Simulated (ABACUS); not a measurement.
**Single-point calculation at one volume of an equation of state, with input and output: InP (part 2 of 2)**

Continued. System: InP (2 atoms in the cell). Method: Kohn-Sham DFT of a periodic cell, PBE, PseudoDojo NC SR 0.4.1 PBE standard, no spin polarisation (ABACUS 3.10.1); cutoff 1360.57 eV, 8×8×8 k-mesh, fermi-dirac of 0.05 eV. The structure derives from an entry of the Crystallography Open Database. It belongs to a series of runs on one base structure; here: volume scaled by 0.98.

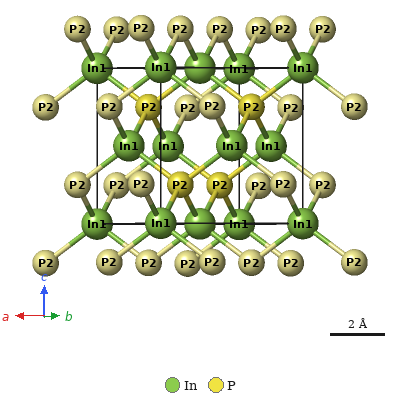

The structure as given in the input (ball-and-stick view of the cell 4 times as large as that of the calculation, set on its symmetry axes, seen at an oblique angle; neighbours outside the cell are drawn fainter; atoms are numbered from 1 in the order of the input).

## Output, continued
```
----------------------------------------------------------
 E_KohnSham     -146.7693608289      -1996.8995990914
 E_Harris       -146.7404109454      -1996.5057157189
 E_Fermi        0.5844303862         7.9515833372
----------------------------------------------------------

 LCAO ALGORITHM --------------- ION=   1  ELEC=   4--------------------------------

 Density error is 0.000690268425135
----------------------------------------------------------
     Energy           Rydberg                 eV
----------------------------------------------------------
 E_KohnSham     -146.7693786837      -1996.8998420176
 E_Harris       -146.7594914860      -1996.7653197917
 E_Fermi        0.5874156753         7.9922002782
----------------------------------------------------------

 LCAO ALGORITHM --------------- ION=   1  ELEC=   5--------------------------------

 Density error is 8.92557030604e-05
----------------------------------------------------------
     Energy           Rydberg                 eV
----------------------------------------------------------
 E_KohnSham     -146.7693790738      -1996.8998473262
 E_Harris       -146.7680799532      -1996.8821718827
 E_Fermi        0.5878738471         7.9984340253
----------------------------------------------------------

 LCAO ALGORITHM --------------- ION=   1  ELEC=   6--------------------------------

 Density error is 8.46525971497e-06
----------------------------------------------------------
     Energy           Rydberg                 eV
----------------------------------------------------------
 E_KohnSham     -146.7693790801      -1996.8998474111
 E_Harris       -146.7693141446      -1996.8989639179
 E_Fermi        0.5879280511         7.9991715087
----------------------------------------------------------

 LCAO ALGORITHM --------------- ION=   1  ELEC=   7--------------------------------

 Density error is 1.02056465574e-06
----------------------------------------------------------
     Energy           Rydberg                 eV
----------------------------------------------------------
 E_KohnSham     -146.7693790801      -1996.8998474113
 E_Harris       -146.7693697645      -1996.8997206665
 E_Fermi        0.5879296477         7.9991932322
----------------------------------------------------------

 LCAO ALGORITHM --------------- ION=   1  ELEC=   8--------------------------------

 Density error is 8.04861537075e-08
----------------------------------------------------------
     Energy           Rydberg                 eV
----------------------------------------------------------
 E_KohnSham     -146.7693790801      -1996.8998474114
 E_KS(sigma->0) -146.7693790735      -1996.8998473216
 E_Harris       -146.7693790734      -1996.8998473201
 E_band         -3.4201459867        -46.5334734109
 E_one_elec     -48.6587788809       -662.0366505018
 E_Hartree      36.4635264407        496.1117287676
 E_xc           -44.2474850908       -602.0179194048
 E_Ewald        -90.3266415360       -1228.9570060928
 E_entropy(-TS) -0.0000000132        -0.0000001795
 E_descf        0.0000000000         0.0000000000
 E_exx          0.0000000000         0.0000000000
 E_Fermi        0.5879300593         7.9991988318
----------------------------------------------------------

 charge density convergence is achieved
 final etot is -1996.8998474 eV
 EFERMI = 7.9991988318 eV

 STATE ENERGY(eV) AND OCCUPATIONS    NSPIN == 1
 1/29 kpoint (Cartesian) = 0.0000 0.0000 0.0000 (1400 pws)
       1       -6.92223     0.00390625
       2       -6.92223     0.00390625
       3       -6.92223     0.00390625
       4       -6.75998     0.00390625
       5       -6.75998     0.00390625
       6       -4.20169     0.00390625
       7        7.42812     0.00390621
       8        7.42812     0.00390621
       9        7.42812     0.00390621
      10        8.50801    1.48672e-07
      11        11.5246    9.33528e-34
      12        11.5246    9.33528e-34
      13        11.5246    9.33528e-34

 2/29 kpoint (Cartesian) = 0.021472 0.021472 0.021472 (1421 pws)
       1       -6.94086      0.0312500
       2       -6.91425      0.0312500
       3       -6.91425      0.0312500
       4       -6.75975      0.0312500
       5       -6.75975      0.0312500
       6       -4.02875      0.0312500
       7        5.89728      0.0312500
       8        7.23850      0.0312500
       9        7.23850      0.0312500
      10        9.37584    3.44768e-14
      11        11.7995    3.06130e-35
      12        11.8220    1.95122e-35
      13        11.8220    1.95122e-35

 3/29 kpoint (Cartesian) = 0.042943 0.042943 0.042943 (1407 pws)
       1       -6.98443      0.0312500
       2       -6.89728      0.0312500
       3       -6.89728      0.0312500
       4       -6.75676      0.0312500
       5       -6.75676      0.0312500
       6       -3.53709      0.0312500
       7        3.92891      0.0312500
       8        6.85786      0.0312500
       9        6.85786      0.0312500
      10        9.42000    1.42534e-14
      11        12.2653    2.75435e-39
      12        12.2653    2.75435e-39
      13        13.1092    1.28834e-46

 4/29 kpoint (Cartesian) = 0.064415 0.064415 0.064415 (1400 pws)
       1       -7.02603      0.0312500
       2       -6.88452      0.0312500
       3       -6.88452      0.0312500
       4       -6.74923      0.0312500
       5       -6.74923      0.0312500
       6       -2.85260      0.0312500
       7        2.28633      0.0312500
       8        6.53736      0.0312500
       9        6.53736      0.0312500
      10        9.16803    2.20027e-12
      11        12.3047    1.25338e-39
      12        12.3047    1.25338e-39
      13        14.6512    5.20254e-60

 5/29 kpoint (Cartesian) = 0.085886 0.085886 0.085886 (1398 pws)
       1       -7.04259      0.0156250
       2       -6.88065      0.0156250
       3       -6.88065      0.0156250
       4       -6.74459      0.0156250
       5       -6.74459      0.0156250
       6       -2.45365      0.0156250
       7        1.55911      0.0156250
       8        6.41698      0.0156250
       9        6.41698      0.0156250
      10        9.06332    8.93199e-12
      11        12.2348    2.53573e-39
      12        12.2348    2.53573e-39
      13        15.3429    2.55392e-66

 6/29 kpoint (Cartesian) = 0.0000 0.0000 0.042943 (1417 pws)
       1       -6.95531      0.0234375
       2       -6.90644      0.0234375
       3       -6.90644      0.0234375
       4       -6.76646      0.0234375
       5       -6.75411      0.0234375
       6       -3.96791      0.0234375
       7        5.91210      0.0234375
       8        6.89247      0.0234375
       9        6.89247      0.0234375
      10        9.94538    2.92148e-19
      11        10.9292    8.31418e-28
      12        12.3130    7.95093e-40
      13        12.3130    7.95093e-40

[... levels at 23 further k points ...]

 correction force for each atom along direction 1 is 0.0170229
 correction force for each atom along direction 2 is 0.00202869
 correction force for each atom along direction 3 is -0.000830967
------------------------------------------------------------------------------------------
 TOTAL-FORCE (eV/Angstrom)
------------------------------------------------------------------------------------------
                       In1         0.0000000000         0.0000000000         0.0000000000
                        P1         0.0000000000         0.0000000000         0.0000000000
------------------------------------------------------------------------------------------

----------------------------------------------------------------
 TOTAL-STRESS (KBAR)
----------------------------------------------------------------
        57.6806344704        -0.0000000000         0.0000000000
        -0.0000000000        57.6806344704        -0.0000000000
        -0.0000000000         0.0000000000        57.6806344704
----------------------------------------------------------------
 TOTAL-PRESSURE: 57.680634 KBAR

 --------------------------------------------
 !FINAL_ETOT_IS -1996.8998474113509474 eV
 --------------------------------------------
```

## Standard output
```
ABACUS v3.10.1,Total thread number: 4,Local thread limit: 128

               Atomic-orbital Based Ab-initio Computation at UStc

%%%%%%%%%%%%%%%%%%%%%%%%%%%%%%%%%%%%%%%%%%%%%%%%%%%%%%%%%%%%%%%%%%%%%%%%%%%%%%%%%%%%%%%%%%%%%%%%%%%%%%%%%
 Warning: the number of valence electrons in pseudopotential > 3 for In: [Kr] 4d10 5s2 5p1
 Pseudopotentials with additional electrons can yield (more) accurate outcomes, but may be less efficient.
 If you're confident that your chosen pseudopotential is appropriate, you can safely ignore this warning.
%%%%%%%%%%%%%%%%%%%%%%%%%%%%%%%%%%%%%%%%%%%%%%%%%%%%%%%%%%%%%%%%%%%%%%%%%%%%%%%%%%%%%%%%%%%%%%%%%%%%%%%%%

 UNIFORM GRID DIM        : 50 * 50 * 50
 UNIFORM GRID DIM(BIG)   : 10 * 10 * 10
 ---------------------------------------------------------
 Self-consistent calculations for electrons
 ---------------------------------------------------------
 SPIN    KPOINTS         PROCESSORS  THREADS     NBASE
 1       29              4           4           31
 ---------------------------------------------------------
 Use Systematically Improvable Atomic bases
 ---------------------------------------------------------
 ELEMENT ORBITALS        NBASE       NATOM       XC
 In      2s2p2d-8au      18          1
 P       2s2p1d-7au      13          1
 ---------------------------------------------------------
 Initial plane wave basis and FFT box
 ---------------------------------------------------------
 -------------------------------------------
 SELF-CONSISTENT :
 -------------------------------------------
 START CHARGE      : atomic
 ITER       ETOT/eV          EDIFF/eV         DRHO
 GE1     -1.99653921e+03   0.00000000e+00   7.6861e-02
 GE2     -1.99687882e+03  -3.39604494e-01   2.2441e-02
 GE3     -1.99689960e+03  -2.07831427e-02   7.8894e-03
 GE4     -1.99689984e+03  -2.42926213e-04   6.9027e-04
 GE5     -1.99689985e+03  -5.30858954e-06   8.9256e-05
 GE6     -1.99689985e+03  -8.48796476e-08   8.4653e-06
 GE7     -1.99689985e+03  -1.81360985e-10   1.0206e-06
 GE8     -1.99689985e+03  -8.08197138e-11   8.0486e-08
----------------------------------------------------------------
 TOTAL-STRESS (KBAR)
----------------------------------------------------------------
        57.6806344704        -0.0000000000         0.0000000000
        -0.0000000000        57.6806344704        -0.0000000000
        -0.0000000000         0.0000000000        57.6806344704
----------------------------------------------------------------
 TOTAL-PRESSURE: 57.680634 KBAR
```

## File mulliken.txt
```
 0
CALCULATE THE MULLIkEN ANALYSIS FOR EACH ATOM
 Total charge:	18
Decomposed Mulliken populations
0                             Zeta of In              Spin 1
s                                      0              1.3304
s                                      1             -0.0126
SUM OVER M+Zeta                                       1.3179

pz                                     0              0.4254
px                                     0              0.5130
py                                     0              0.5551
SUM OVER M                                            1.4935
pz                                     1             -0.0315
px                                     1             -0.0093
py                                     1             -0.0110
SUM OVER M                                           -0.0519
SUM OVER M+Zeta                                       1.4416

dz^2                                   0              1.9960
dxz                                    0              1.9897
dyz                                    0              1.9889
dx^2-y^2                               0              1.9977
dxy                                    0              1.9901
SUM OVER M                                            9.9624
dz^2                                   1              0.0639
dxz                                    1              0.0607
dyz                                    1              0.0561
dx^2-y^2                               1              0.0294
dxy                                    1              0.0790
SUM OVER M                                            0.2892
SUM OVER M+Zeta                                      10.2516

SUM OVER M+Zeta+L                                    13.0110

Total Charge on atom:                 In             13.0110


1                              Zeta of P              Spin 1
s                                      0              1.7612
s                                      1              0.0289
SUM OVER M+Zeta                                       1.7900

pz                                     0              0.9704
px                                     0              1.0751
py                                     0              1.1371
SUM OVER M                                            3.1826
pz                                     1             -0.0559
px                                     1             -0.0343
py                                     1             -0.0217
SUM OVER M                                           -0.1119
SUM OVER M+Zeta                                       3.0707

dz^2                                   0              0.0215
dxz                                    0              0.0289
dyz                                    0              0.0270
dx^2-y^2                               0              0.0113
dxy                                    0              0.0396
SUM OVER M                                            0.1283
SUM OVER M+Zeta                                       0.1283

SUM OVER M+Zeta+L                                     4.9890

Total Charge on atom:                  P              4.9890
```

This output came from the following input.

## Input
```
INPUT_PARAMETERS
suffix              InP
calculation         scf
basis_type          lcao
pseudo_dir          ./
orbital_dir         ./
symmetry            1
dft_functional      pbe
ecutwfc             100
pseudo_rcut         10
nspin               1
nbands              13
ks_solver           genelpa
smearing_method     fd
smearing_sigma      0.00367493
scf_thr             1e-07
scf_nmax            100
mixing_type         broyden
mixing_beta         0.7
cal_force           1
cal_stress          1
out_mul             1
```

## File STRU
```
ATOMIC_SPECIES
In 114.8180 In.upf
P 30.9738 P.upf

NUMERICAL_ORBITAL
In_confined-atom_8au_2s2p2d.orb
P_confined-atom_7au_2s2p1d.orb

LATTICE_CONSTANT
1.8897261246

LATTICE_VECTORS
0.0000000000 2.9108316221 2.9108316221
2.9108316221 0.0000000000 2.9108316221
2.9108316221 2.9108316221 0.0000000000

ATOMIC_POSITIONS
Direct

In
0.0
1
0.0000000000 0.0000000000 0.0000000000 1 1 1

P
0.0
1
0.7500000000 0.7500000000 0.7500000000 1 1 1
```

## File KPT
```
K_POINTS
0
Gamma
8 8 8 0 0 0
```

Command:
```bash
OMP_NUM_THREADS=1 mpirun -np 4 abacus > log
```

## Summary

| quantity | value |
| --- | --- |
| outcome | converged |
| space group (tolerance 0.01 Å) | F-43m (216) |
| electrons treated | 18 |
| free energy | −1996.8998 eV |
| Fermi energy | 7.999 eV |
| gap on the k-point mesh | 1.08 eV |
| pressure | 5.77 GPa |
| largest force (length of the vector) | under 0.001 eV/Å |
| hardware | 4 threads of AMD EPYC (Zen 3), 24 GiB of memory available, shared host |

## Notes

Points of doubt noted for this run: home made orbitals. The cell is under a pressure of 5.8 GPa at this level, so it is not at its volume of zero pressure.
